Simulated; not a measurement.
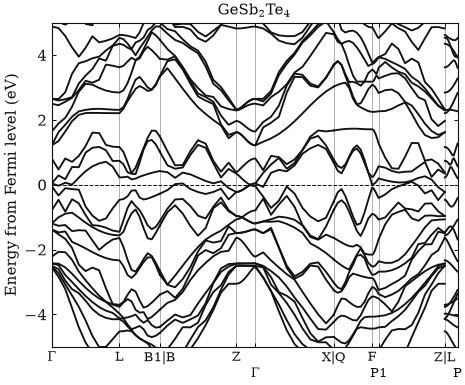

Band structure. Energies are counted from the Fermi level.

What lattice type does the k path imply?

Answer. A rhombohedral lattice: the path Γ–L–B1|B–Z–Γ–X|Q–F–P1–Z|L–P runs through the special points of its Brillouin zone.

Structure: GeSb₂Te₄, space group R-3m (No. 166), 7 atoms in the primitive cell; a = 4.319 Å, c = 39.684 Å (hexagonal axes).

Method: r2SCAN, built-in PAW, no spin polarisation, no spin-orbit coupling, 7×7×7 k mesh, 500 eV cutoff, Fermi-Dirac smearing of 0.05 eV.

Metal, semiconductor or insulator?

Answer. A metal: bands cross the Fermi level along this path.

Which levels at L lie nearest to the Fermi level?

Answer. At L the nearest levels lie 0.46 eV below and 0.23 eV above the Fermi level.

Spin-orbit coupling is left out, which matters for Te and Sb. The bands overlap only a little at an even electron count, and semilocal functionals can close small gaps, so the real material need not be a metal. The PAW data sets were made with another functional. The cell is a database's computed one. Bands are joined in order of energy, so crossings between the computed points show as kinks or gaps. In reduced coordinates of the cell that was run, L is (0.5, 0, 0), B1 is (0.5, 0.173, −0.173), B is (0.827, 0.5, 0.173), Z is (0.5, 0.5, 0.5), X is (0.336, 0, −0.336), Q is (0.664, 0.336, 0), F is (0.5, 0.5, 0), P1 is (0.664, 0.664, 0.173) and P is (0.827, 0.336, 0.336).

The r2SCAN band structure behind this (7 atoms in its input) took 1.7 min (wall time) on 4 threads of Intel Xeon at 2.5 GHz (Skylake/Cascade Lake), with a peak memory of 1.8 GiB. Launch command: `dft run input.yaml --threads 4 --pin off --max-ram 11264MiB --backend cpu --events-out ev --progress --plain --runs-dir out`. The host was shared, and the program was a development build.
